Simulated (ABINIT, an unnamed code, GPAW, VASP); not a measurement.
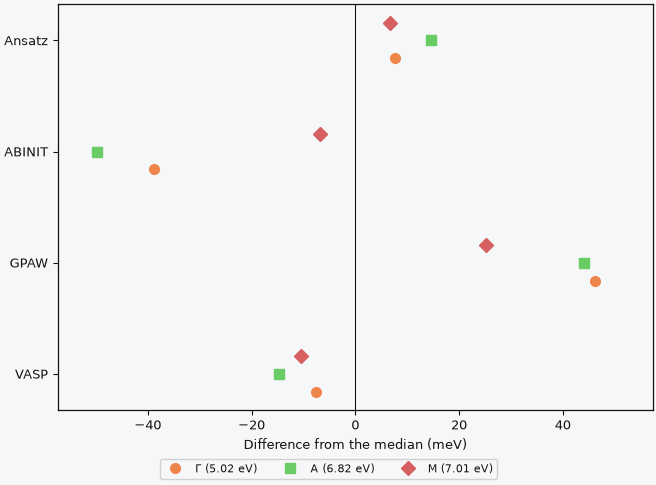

Lowest conduction level at each named k point, counted from the valence-band top at Γ, for rutile-type SiO2, space group P4_2/mnm (No. 136), 6 atoms in the cell; a = 4.233 Å, c = 2.693 Å (tetragonal axes). Four programs ran PBE (no spin polarisation, no spin-orbit coupling) on the same cell and 6×6×10 k mesh. The plot shows each result less the median of the plane-wave runs, which the legend gives.

How well do the programs agree?

Answer. The plane-wave programs (unnamed code, VASP, GPAW and ABINIT) agree within 95 meV at these points.

| program | kind | valence electrons | Γ (eV) | A (eV) | M (eV) |
| --- | --- | --- | --- | --- | --- |
| VASP | plane waves | 32 | 5.016 | 6.801 | 7.001 |
| GPAW | plane waves | 32 | 5.070 | 6.860 | 7.037 |
| ABINIT | plane waves | 32 | 4.985 | 6.766 | 7.005 |
| unnamed code | plane waves | 32 | 5.032 | 6.831 | 7.019 |

Settings. VASP PAW PBE potentials, release 64 (Si, O), 520 eV cutoff, Fermi-Dirac smearing of 0.05 eV (VASP). GPAW PAW data sets (gpaw-data 1.2.1), 800 eV cutoff, Fermi-Dirac smearing of 0.05 eV (GPAW 26.7.0). JTH PAW PBE v2.0, 626 eV cutoff, Fermi-Dirac smearing of 0.05 eV (ABINIT 10.8.3 (patched build)). Unnamed-code PAW, 420 eV cutoff, Fermi-Dirac smearing of 0.05 eV (unnamed code).

LDA, GGA and most meta-GGA functionals understate gaps. The usual form of SiO2 is α-quartz.

Run times:

- unnamed code: 0.95 s of wall time on 2 threads of an Intel Xeon Gold 6455B (Sapphire Rapids), started by `dft run input.yaml --threads 2 --pin off --max-ram 5120MiB --backend cpu --events-out ev --progress --plain --runs-dir out`.
- VASP: on 1 core of an Intel Xeon Platinum 8259CL (Skylake/Cascade Lake), started by `mpirun -np 1 vasp_std > vasp.out`.
- GPAW: on 1 thread of an Intel Xeon Platinum 8488C (Sapphire Rapids), started by `OMP_NUM_THREADS=1 python run.py`.
- ABINIT: on 1 thread of an Intel Xeon Platinum 8375C (Ice Lake), started by `abinit run.abi > log 2>&1`.

Time is that of a single run on a shared host, so it is rough. A run may also have computed things that aren't shown. The unnamed code was a development build.
